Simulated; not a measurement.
Consider TaN.

```xyz
6
Lattice="5.1996 0.0000 0.0000 -2.5998 4.5030 0.0000 0.0000 0.0000 2.9104" Properties=species:S:1:pos:R:3 pbc="T T T"
Ta    0.0000    3.0020    1.4552
Ta    2.5998    1.5010    1.4552
Ta    0.0000    0.0000    0.0000
N     2.0404    0.0000    0.0000
N     1.5796    2.7360    0.0000
N    -1.0202    1.7670    0.0000
```

Space group P-62m.

The calculation used an electronic-structure code, DFT r2SCAN, scalar-relativistic, plane waves, PAW.

Q: What can the converged valence pseudo-density and electron localisation function tell about the bonding?

A: Ta–N (2.04 Å): the density is about 0.87 e/Å³ at the midpoint; the ELF peaks at about 0.85 in the valence shell of N, 0.6 Å from its nucleus, and is about 0.30 at the midpoint.

Q: Does the calculation make it a metal, or give it a gap?

A: It has no gap at the Fermi level in this calculation; for some compounds with open d or f shells that is a failure of the functional, or of the magnetic order tried, and not a property.

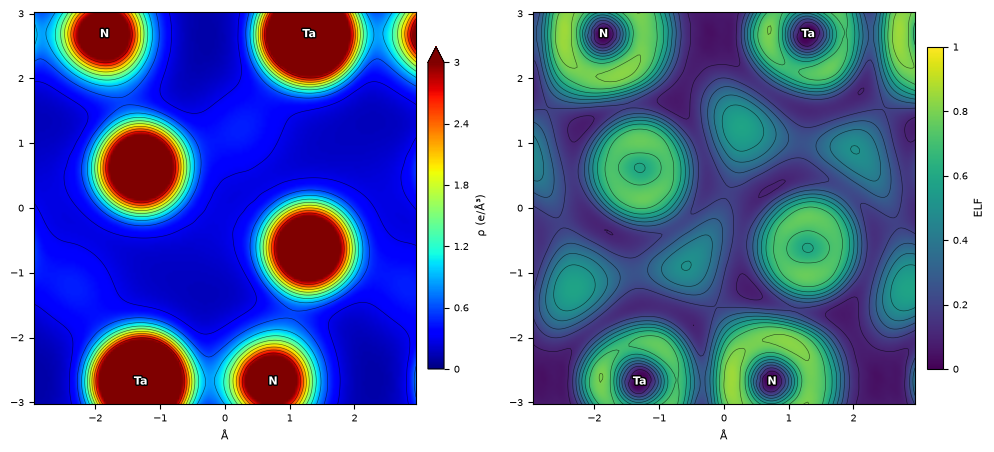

Computed valence pseudo-density and electron localisation function on the (011) plane of the conventional cell, in this order. Atoms just off the plane (Ta, 0.4 Å away) can leave unmarked features too.

Timing: a run of the r2SCAN cell relaxation behind this (6 atoms in its input) took 2.3 min of wall time on one thread of Intel Xeon 6975P-C (Granite Rapids), with a peak memory of 0.72 GiB. Command: `dft run input.yaml --threads 1 --pin off --max-ram 2560MiB --backend cpu --events-out ev --progress --plain --runs-dir out`. The host was shared, so the time is rough. The program was a development build.
